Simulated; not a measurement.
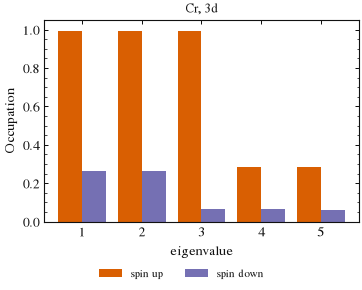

Describe the figure.

Eigenvalues of the local occupation matrix of the d shell (Löwdin-orthogonalised atomic projectors). System: KCrO$_{2}$, space group R-3m, 8 atoms in the cell, KCrO2 type. Level of theory: DFT LDA+U+J, scalar-relativistic, plane waves, PAW, U = 8 eV, J = 0.9 eV on Cr atom 2 d; U = 8 eV, J = 0.9 eV on Cr atom 6 d, spin-polarised, 7×7×4 k mesh, 420 eV cutoff, Gaussian smearing of 0.05 eV.

Counting eigenvalues over 0.6 as filled, Cr has 3 filled d states (d³), 3 up and 0 down; the eigenvalues sum to 4.3. The small eigenvalues come from mixing with neighbours' orbitals.

Start of the run: site moments held. Such runs often end in metastable states, so this need not be the lowest one. Moments were held by a constraint, so this isn't a free state.

Timing: the run behind this (8 atoms in its input) took 29 s of wall time on 4 threads of Arm Neoverse V2, with a peak memory of 0.79 GiB. The host was shared, and the program was a development build.
